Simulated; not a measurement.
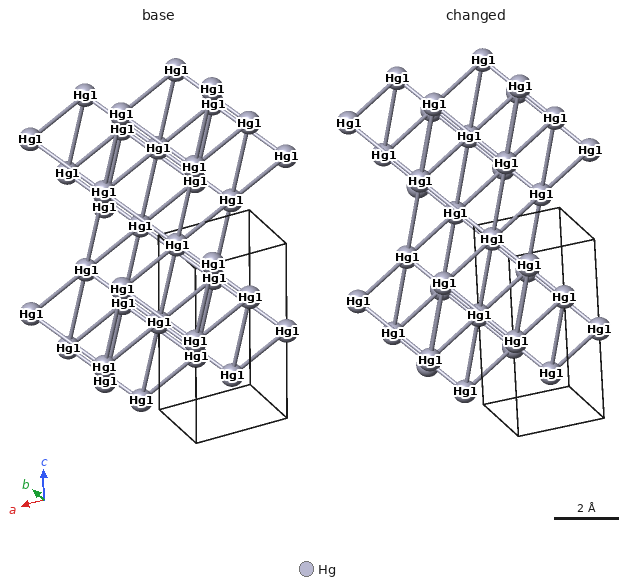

Left: a symmetric starting cell of Hg. Right: the same structure after one change, at the same scale. Style: ball-and-stick. Shown: the conventional cell (3 times the calculation's cell), repeated 2 × 2 × 2 with one cell outlined, from a free direction. Lengths and directions refer to the drawn axes.

Theory: DFT PBE, scalar-relativistic, plane waves, PAW. (plane-wave cutoff 420 eV; k-point mesh 14 × 14 × 14; occupations gaussian; smearing width 0.1 eV; no spin polarisation)

**Which change leads from the left to the right?**

The cell is strained by +5.1 % along [2 1 3], −5.2 % along b, −8.0 % roughly along [3 1 −1] (volume −8.4 %), the atoms keeping their fractional coordinates. No relaxation follows. The starting cell wasn't computed here and needn't be at equilibrium, so the pressure needn't be due to the change alone.

**How do the computed properties respond?**

The pressure is 4.5 GPa (not all of it need come from the change, since the unchanged cell can be under pressure at this level too). The principal stresses (compression positive) are 6.4 GPa along [2 1 −2], 5.8 GPa along b, 1.4 GPa roughly along [3 1 1]. All forces vanish by symmetry. Near-neighbour distances before and after: Hg–Hg 3.029 → 2.892 Å, Hg–Hg 3.060 → 3.142 Å. The space group stays C2/m (No. 12).

The PBE single point behind this took 23 s of wall time on one thread (processor not recorded). The command was `dft run input.yaml --threads 1 --pin off --max-ram 1331MiB --backend cpu --events-out ev --progress --plain --runs-dir out`. The program was a development build.
